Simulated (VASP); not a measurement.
System: GaP.

The calculation's input:

```
ALGO     = Fast           # electronic algorithm
EDIFF    = 1E-7           # SCF threshold, eV
ENCUT    = 520            # plane-wave cutoff, eV
GGA      = PS             # functional
ISIF     = 2              # what is computed and relaxed
ISMEAR   = 0              # smearing method
LASPH    = T              # aspherical terms in the spheres
LCHARG   = T              # write CHGCAR
LELF     = T              # ELF
LREAL    = F              # projectors in reciprocal space
LVHAR    = T            
LWAVE    = F              # write WAVECAR
NBANDS   = 26             # bands
NELM     = 100            # most SCF steps
PREC     = Accurate       # precision mode
SIGMA    = 0.05           # smearing width, eV
```

Run with:

```sh
cat potpaw_PBE.64/Ga_d/POTCAR potpaw_PBE.64/P/POTCAR > POTCAR
mpirun -np 1 vasp_std > vasp.out
```

Below, planes, directions and counts refer to the conventional cell (a = 3.89 Å, b = 3.89 Å, c = 19.29 Å, α = 90.00°, β = 90.00°, γ = 120.00°).

Space group R3m; a structure from a database of computed crystals, not necessarily the ambient phase; changed on purpose from its base cell (all P atoms moved +0.087 Å, as atom 3 towards its neighbour atom 4 (P) at 2.214 A); not relaxed (largest force 0.6 eV/Å); computed pressure about −3 GPa in this cell.

All numbers below come from Kohn-Sham DFT of a periodic cell, PBEsol, VASP PAW PBE potentials, recommended in VASP.

Q: What can the converged valence pseudo-density and electron localisation function tell about the bonding?

A: P–P (2.21 Å): ρ is about 0.75 e/Å³ halfway; the ELF peaks at about 0.90 between the atoms; a covalent bond.
Ga–Ga (2.49 Å): ρ is about 0.41 e/Å³ halfway; the ELF peaks at about 0.70 between the atoms.

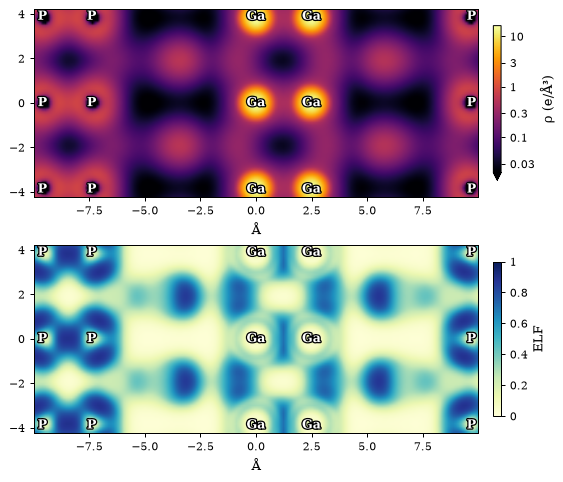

Computed valence pseudo-density and electron localisation function on the (11̄0) plane of the conventional cell, in this order. 

Timing: the PBEsol single point behind this (4 atoms in its input) needed 5.3 min of wall time on one MPI rank of Intel Xeon 6975P-C (Granite Rapids). The host was shared, so the time is rough.
